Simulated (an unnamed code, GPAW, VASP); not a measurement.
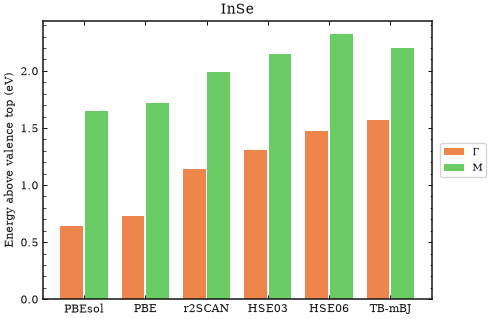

Lowest conduction level at each named k point, counted from the valence-band top at Γ, by several methods on one cell of InSe, space group P-6m2 (No. 187), 8 atoms in the cell; a = 4.047 Å, c = 18.052 Å (hexagonal axes). All runs are without spin-orbit coupling and carry no moments.

Q: Does HSE06 shift these levels rigidly from PBE?

A: The shifts are +0.74 eV at Γ and +0.60 eV at M, and at points that aren't plotted +0.70 eV (A) and +0.66 eV (L): over the named points that both runs hold, a spread of 0.14 eV on a mean of 0.68 eV, so one shift describes them only roughly.

Q: How do the methods rank at Γ?

A: From low to high: PBEsol 0.64, PBE 0.73, r2SCAN 1.14, HSE03 1.31, HSE06 1.47, TB-mBJ 1.57 eV. Too close to rank are HSE06 against TB-mBJ (different programs, potentials and cutoffs).

Q: Do the methods agree on which of these conduction levels is lowest?

A: Yes: all put it at Γ.

```csv
method,program,Γ (eV),M (eV)
PBEsol,unnamed code,0.64,1.65
PBE,unnamed code,0.73,1.72
r2SCAN,unnamed code,1.14,1.99
HSE03,VASP,1.31,2.15
HSE06,unnamed code,1.47,2.32
TB-mBJ,GPAW,1.57,2.20
```

Settings. PBEsol: unnamed-code PAW, 8×8×2 k mesh, 420 eV cutoff, Fermi-Dirac smearing of 0.05 eV (unnamed code). PBE: unnamed-code PAW, 8×8×2 k mesh, 420 eV cutoff, Fermi-Dirac smearing of 0.05 eV (unnamed code). r2SCAN: unnamed-code PAW, 8×8×2 k mesh, 500 eV cutoff, Fermi-Dirac smearing of 0.05 eV (unnamed code). HSE03: VASP PAW PBE potentials, release 64 (In_d, Se), 4×4×1 k mesh, 520 eV cutoff, Gaussian smearing of 0.02 eV (VASP 6.6.1). HSE06: unnamed-code PAW, 6×6×2 k mesh, 420 eV cutoff, Fermi-Dirac smearing of 0.05 eV (unnamed code). TB-mBJ: GPAW PAW data sets for LDA (gpaw-data 1.2.1), 6×6×2 k mesh, 600 eV cutoff, Fermi-Dirac smearing of 0.05 eV (GPAW).

These are six of the 9 methods that were run on this cell. The runs come from different programs and meshes, which adds differences of its own. Spin-orbit coupling is left out, which matters for In and Se. Most measured crystals of this composition in the Crystallography Open Database have another space group (No. 160). PBEsol, r2SCAN, HSE03, HSE06 and TB-mBJ: the PAW data sets were made with another functional. LDA, GGA and most meta-GGA functionals understate gaps. HSE03: the k mesh is coarse, so the values aren't converged, least of all with exact exchange. TB-mBJ: this is a model potential built to give gaps, with no total energy.

Wall time of the runs with 8 atoms in the input: PBEsol single point in the unnamed code, 13 s on 4 threads; PBE band structure in the unnamed code, 64 s on 4 threads; r2SCAN band structure in the unnamed code, 2.4 min on 4 threads; HSE06 band structure in the unnamed code, 5.7 min on one NVIDIA H100 GPU, with 2 threads. The hosts were shared, and the unnamed code was a development build.
